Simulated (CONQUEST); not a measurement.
**ZnS: 7 runs along one coordinate**

System: ZnS (P6₃mc, 8 atoms in the cell).
Method: Kohn-Sham DFT of a periodic cell, PBEsol, PseudoDojo NC PBEsol, no spin polarisation (CONQUEST 1.3).

The 7 runs differ only in the geometry, by an even scaling of the cell at fixed fractional positions. The structure derives from an entry of the Crystallography Open Database.

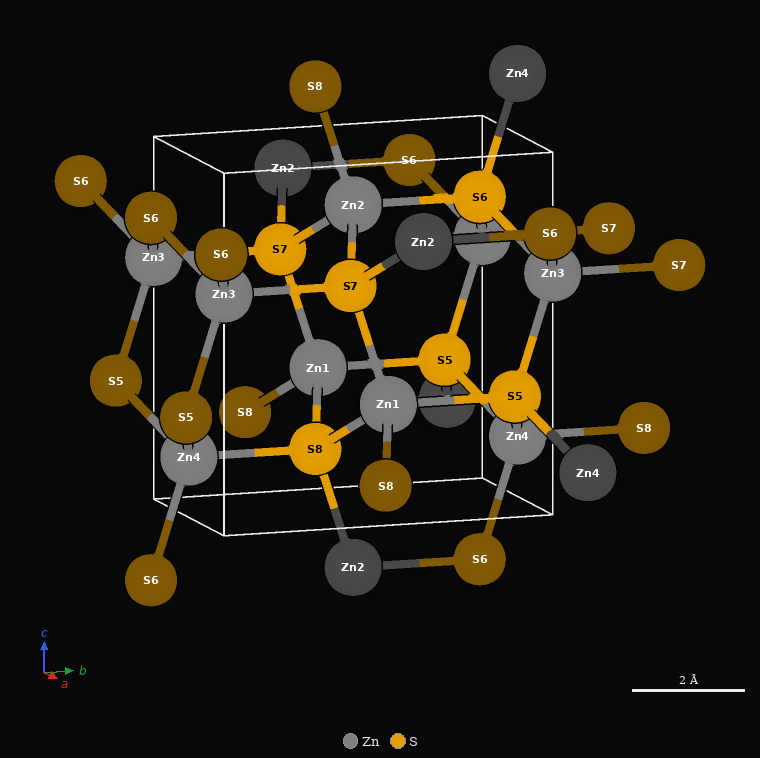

Figure 1. The structure of run 4 (ball-and-stick view of the cell of the calculation, seen slightly off an axis; neighbours outside the cell are drawn fainter; atoms are numbered from 1 in the order of the input). An atom can appear more than once, as a periodic image.

### Input of run 4
```
IO.Title ZnS
IO.Coordinates coords.dat
IO.FractionalAtomicCoords T
IO.Iprint 2
IO.Iprint_init 1
General.NumberOfSpecies 2
General.PseudopotentialType hamann
AtomMove.TypeOfRun static
AtomMove.FullStress T
Grid.PointsAlongX 36
Grid.PointsAlongY 60
Grid.PointsAlongZ 64
DM.SolutionMethod diagon
Diag.MPMesh T
Diag.GammaCentred T
Diag.MPMeshX 7
Diag.MPMeshY 5
Diag.MPMeshZ 4
Diag.kT 0.00183747
minE.SCTolerance 1e-6
SC.MaxIters 100
IO.AtomChargeOutput T
%block ChemicalSpeciesLabel
1 65.390 Zn
2 32.070 S
%endblock
```

Command:
```bash
OMP_NUM_THREADS=1 Conquest
```

Lattice vectors (Å) and fractional positions of run 4:
```
   3.811000    0.000000    0.000000
   0.000000    6.234000    0.000000
   0.000000    0.000000    6.600846
Zn  0.000000  0.500000  0.333333
Zn  0.500000  0.500000  0.833333
Zn  0.000000  0.000000  0.666667
Zn  0.500000  0.000000  0.166667
S   0.000000  0.885000  0.333333
S   0.500000  0.885000  0.833333
S   0.000000  0.385000  0.666667
S   0.500000  0.385000  0.166667
```

Run 5 has the same physical settings and fractional positions; its lattice vectors (Å) are:
```
   3.836239    0.000000    0.000000
   0.000000    6.275286    0.000000
   0.000000    0.000000    6.644561
```

### Results, with one run withheld

| run | volume per atom (Å³) | free energy per atom, from the lowest run given (meV) | pressure (GPa) | gap on the mesh (eV) |
| --- | --- | --- | --- | --- |
| 1 | 18.427 | 26.44 | 6.44 | 2.70 |
| 2 | 18.819 | 13.27 | 4.46 | 2.58 |
| 3 | 19.211 | 4.52 | 2.69 | 2.46 |
| 4 | 19.603 | 0.00 | 1.08 | 2.35 |
| 5 | 19.995 | ? | ? | ? |
| 6 | 20.387 | 1.89 | −1.78 | 2.13 |
| 7 | 20.779 | 7.57 | −2.89 | 2.03 |

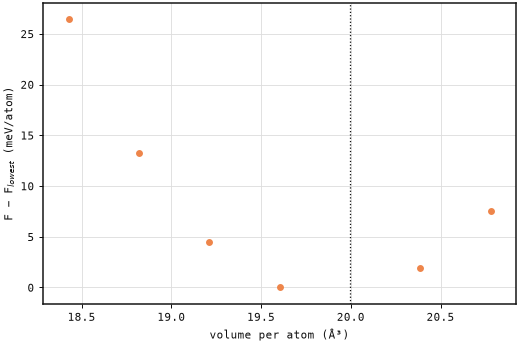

Figure 2. Free energy per atom of the runs given; the dotted line marks run 5.

Estimate the energy of run 5 from the others.

A cubic polynomial in V^(−2/3) (the Birch–Murnaghan form), fitted to the 6 runs given, misses them by at most 0.05 meV per atom. With x = V^(−2/3) − 0.13799 Å⁻², it reads F = 0.74928 + 1899.3 x + 5.4463e+05 x² − 2.1838e+05 x³ (meV per atom). At run 5 it gives −0.77 meV per atom, and the run itself gives −0.83. The slope of the fit gives a pressure −dF/dV of −0.40 GPa there, and the run prints −0.41 GPa. The fit has its minimum at 19.884 Å³ per atom, where V d²F/dV² gives 72.6 GPa. Cell shape and fractional positions are held, so this is the stiffness under even scaling; the relaxed bulk modulus wasn't computed. The gap on the mesh goes, without turning, from 2.70 eV in run 1 to 2.03 eV in run 7; run 5 has 2.24 eV. These are gaps of this functional on this mesh, which can miss the band edges; they aren't the measured gap.

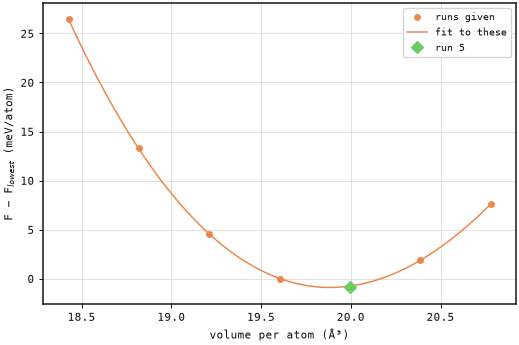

Figure 3. The fit and the withheld run.

### Some lines of the output (run 5)
```
[...]
      Using Fermi-Dirac smearing
          DFT Total Energy                 :      -879.781879894303529 Ha
          DFT Total Energy                 :      -879.872142026833558 Ha
          DFT Total Energy                 :      -879.874772430517169 Ha
          DFT Total Energy                 :      -879.874784025214808 Ha
          DFT Total Energy                 :      -879.874784184546115 Ha
          DFT Total Energy                 :      -879.874784191795584 Ha
      |* DFT total energy        =      -879.874784191795584 Ha
    force: Average pressure:     -0.41449773 GPa
```

Notes: With a small basis of atomic orbitals these values can differ much from converged plane-wave results.

Timing: 7 timed runs behind this (PBEsol equation of state) took 47 to 53 s of wall time each (median 50 s), on one thread of Intel Xeon 6975P-C (Granite Rapids). The hosts were shared with other jobs, which can slow a run.
